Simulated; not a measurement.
# HfN: what the fields show

The calculation's input:

```
crystal:
  lattice:
    - [0.0, 2.2738140414, 2.2738140414]
    - [2.2738140414, 0.0, 2.2738140414]
    - [2.2738140414, 2.2738140414, 0.0]
  atoms:
    - { symbol: Hf, position: [-0.0010043247, 0.0016738745, 0.0010043247] }
    - { symbol: "N", position: [0.5127978803, 0.4786701994, 0.4872021197] }
basis:
  ecutwfc: 520.0
kpoints:
  mp_grid: { grid: [16, 16, 16] }
hamiltonian:
  xc: pbe
  pseudopotentials: { kind: paw, paw: { folder: soft_1 } }
scf:
  occupations: { method: gaussian, width: 0.15 }
output:
  forces: true
  stress: true
  eigenvalues: true
  write_density: true
  write_potential: true
  elf: true
  volumetric_format: npy
```

Run with:

```sh
dft run input.yaml --threads 1 --pin off --max-ram 2048MiB --backend cpu --events-out ev --progress --plain --runs-dir out
```

Below, planes, directions and counts refer to the conventional cell (a = 4.55 Å, b = 4.55 Å, c = 3.22 Å, α = 90.00°, β = 135.00°, γ = 90.00°).

Space group Cm; not relaxed (largest force 0.9 eV/Å); computed without spin polarisation; PAW files of the earlier set (soft_1).

Computed with DFT PBE, scalar-relativistic, plane waves, PAW.

In a PAW calculation such maps are meaningful between the atoms, not at the nuclei.

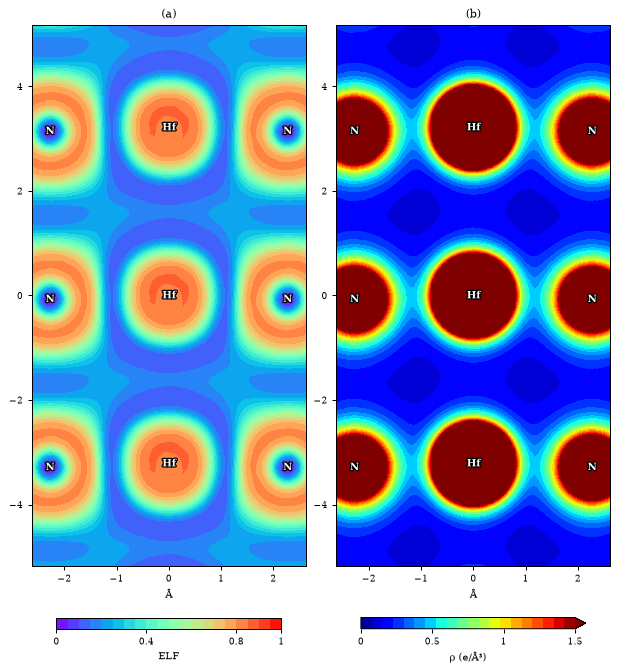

Figure 1. (a) electron localisation function; (b) valence charge density (pseudo) on the (100) plane of the conventional cell.

Question: Read the bonding off the picture.

Answer: The plane passes through Hf and N nuclei. Hf–Hf (3.22 Å): ρ is about 0.18 e/Å³ halfway; the ELF is about 0.15 at the midpoint: no localised pair shows between them. Hf–N (2.28 Å): ρ is about 0.48 e/Å³ halfway; the ELF peaks at about 0.80 in the valence shell of N, 0.7 Å from its nucleus, and drops to about 0.15 between the two atoms; no localised pair shows between them. Between the atoms the lowest density in this plane is 0.13 e/Å³. The features right at Hf lie inside the PAW spheres, where the map follows smoothed inner orbitals and isn't to be read closely.

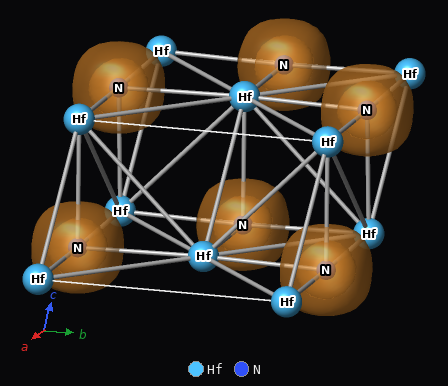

Figure 2. Isosurface of the ELF at 0.75 (orange), seen slightly off an axis. Core shells and regions of very low density are left out. Sticks mark near contacts.

Question: What do the ELF domains correspond to?

Answer: The surface consists of two regions wrapped around N (the valence shell of each), counted in one cell of 4 atoms. Regions shared between cells count once.


Hf–N (2.19 Å): the ELF peaks at about 0.80 in the valence shell of N, 0.7 Å from its nucleus, and drops to about 0.15 between the two atoms; no shared electron pair shows on this line.

Question: Metal or insulator at this level of theory?

Answer: It has no gap at the Fermi level at this level of theory.

Run time: the PBE single point behind this (2 atoms in its input) needed 55 s of wall time on one thread of Intel Xeon Platinum 8488C (Sapphire Rapids), with a peak memory of 0.97 GiB. The host was shared with other jobs. The program was a development build.
